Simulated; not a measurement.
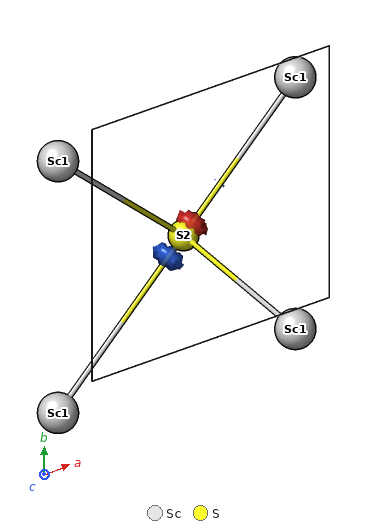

ScS: one atom of the 2-atom cell (and its periodic copies) was moved a little. Density after less density before, blue at +0.3 and red at −0.3 e/Å³, seen along the c axis; cell a = 3.65 Å, b = 3.65 Å, c = 3.65 Å, α = 60.00°, β = 60.00°, γ = 60.00°. The lobes lie largely inside the PAW sphere, where the density is a smoothed one.

Space group Fm-3m.

Method: DFT PBEsol, scalar-relativistic, plane waves, PAW.

Q: Which atom moved, and which way?

A: S2 moved towards the blue lobe, up and to the right in the picture. In the run the shift was 0.15 Å along [1 1 −1] in the axes of the cell drawn.

Q: How much does the computed force on the atom change?

A: The force on it changes by 1.13 eV/Å along the move, against it: a stiffness of about 7.6 eV/Å² for this sublattice shift.

Run times: of two timed runs behind this (inputs of 2 atoms), the shorter needed 11 s of wall time and the longer 17 s, on one thread of Arm Neoverse V1. The hosts were shared, and the program was a development build.
